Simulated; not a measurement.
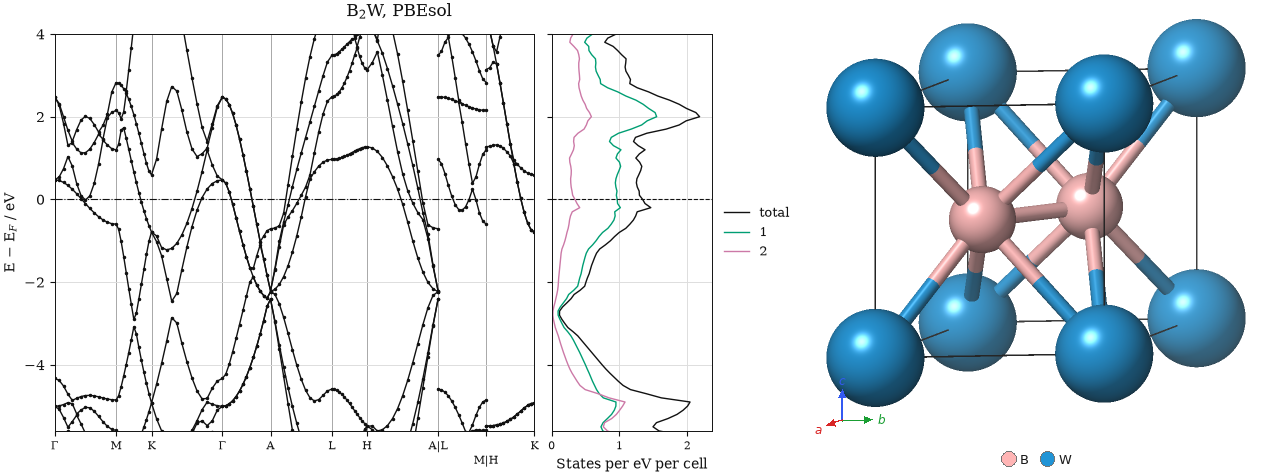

Band structure and density of states, beside the structure. Energies are counted from the Fermi level. The partial curves are projected on Löwdin-orthogonalised atomic shells.

Calculation on B₂W, space group P6/mmm (No. 191), 3 atoms in the cell.

DFT PBEsol, scalar-relativistic, plane waves, PAW, no spin polarisation, 18×18×12 k mesh, 420 eV cutoff, Gaussian smearing of 0.1 eV.

Assign each number in the legend. The candidates: B, W.

Answer. 1 is W; 2 is B.

Metal, semiconductor or insulator?

Answer. A metal: 4 bands cross the Fermi level along this path.

Spin-orbit coupling is left out, which matters for W.

Run time: a run of the PBEsol single point behind this took 48 s of wall time on one thread of Arm Neoverse V1. Shared host; development build.
